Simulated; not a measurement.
CsPb₂Br₅

```
Cs Pb Br
1.0
     8.60750    0.00000    0.00000
     0.00000    8.60750    0.00000
     0.00000    0.00000   16.06870
Cs Pb Br
4 8 20
Direct
  0.00000 0.00000 0.75000
  0.50000 0.50000 0.25000
  0.00000 0.00000 0.25000
  0.50000 0.50000 0.75000
  0.33054 0.16946 0.50000
  0.83054 0.66946 0.00000
  0.16946 0.33054 0.00000
  0.66946 0.83054 0.50000
  0.33054 0.83054 0.00000
  0.83054 0.33054 0.50000
  0.66946 0.16946 0.00000
  0.16946 0.66946 0.50000
  0.00000 0.00000 0.50000
  0.50000 0.50000 0.00000
  0.00000 0.00000 0.00000
  0.50000 0.50000 0.50000
  0.15333 0.34667 0.37647
  0.65333 0.84667 0.87647
  0.34667 0.15333 0.12353
  0.84667 0.65333 0.62353
  0.34667 0.15333 0.87647
  0.84667 0.65333 0.37647
  0.15333 0.34667 0.62353
  0.65333 0.84667 0.12353
  0.65333 0.15333 0.37647
  0.15333 0.65333 0.87647
  0.84667 0.34667 0.12353
  0.34667 0.84667 0.62353
  0.34667 0.84667 0.37647
  0.84667 0.34667 0.87647
  0.15333 0.65333 0.12353
  0.65333 0.15333 0.62353
```

Space group I4/mcm; a structure from a database of computed crystals, not necessarily the ambient phase.

Level of theory: DFT PBE, scalar-relativistic, plane waves, PAW.

In a PAW calculation such maps are meaningful between the atoms, not at the nuclei.

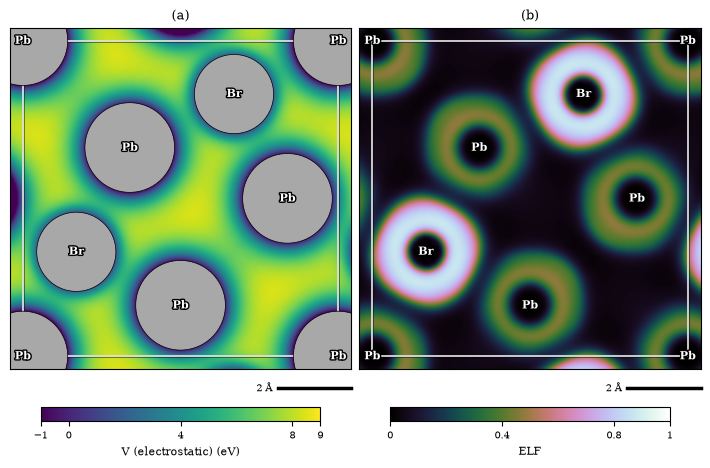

Figure 1. (a) electrostatic potential energy of an electron; (b) ELF on the (001) plane of the conventional cell. Grey discs cover the atomic cores in the potential map.

> What do the fields say about this system?

The plane passes through Pb and Br nuclei. Pb–Br (3.20 Å): the ELF is about 0.20 at the midpoint. Outside the cores the potential energy rises away from the atoms and is highest about 2.0 Å from the nearest atoms; its zero is arbitrary.

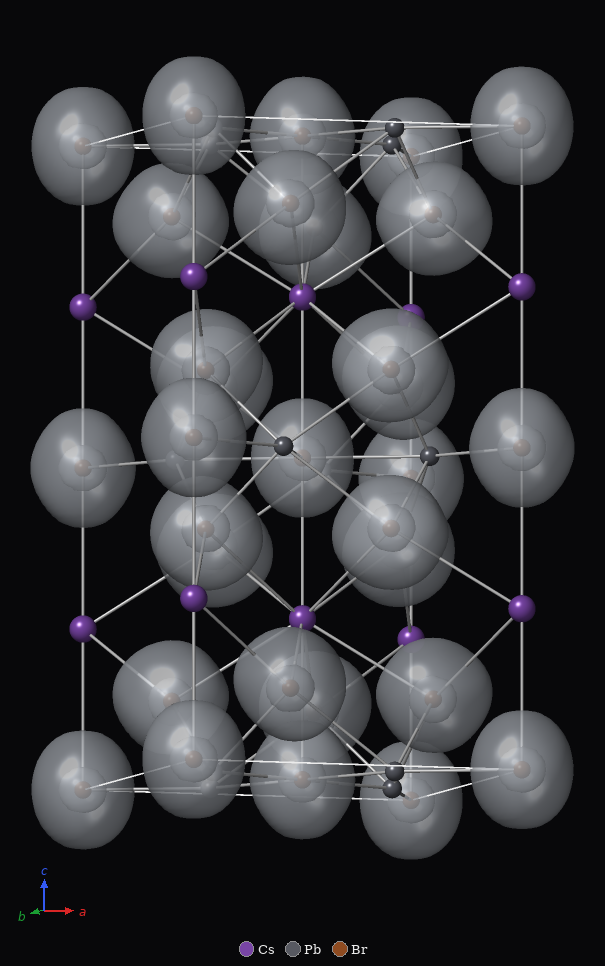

Figure 2. Isosurface of the electron localisation function at 0.65 (grey), seen at an oblique angle. Core shells and regions of very low density are left out. Sticks mark near contacts.

> Where are the electrons localised?

The surface consists of 20 regions wrapped around Br (the valence shell of each), counted in one cell of 32 atoms. Regions shared between cells count once. Along the contacts the grid gives the following. Pb–Br (2.93 Å): the ELF is about 0.30 at the midpoint. Cs–Br (3.84 Å): the ELF is about 0.05 at the midpoint (an ionic contact with no shared pair).

> Does the calculation give a band gap?

It is gapped, with a Kohn–Sham gap of 3.1 eV on the k-point mesh, an upper bound to the gap of this method.

Timing: a run of the PBE cell relaxation behind this (16 atoms in its input) took 34 s (wall time) on 8 threads of Intel Xeon 6975P-C (Granite Rapids), with a peak memory of 2.9 GiB. Command: `dft run input.yaml --threads 8 --pin off --max-ram 22528MiB --backend cpu --events-out ev --progress --plain --runs-dir out`. The host was shared, so the time is rough. The program was a development build.
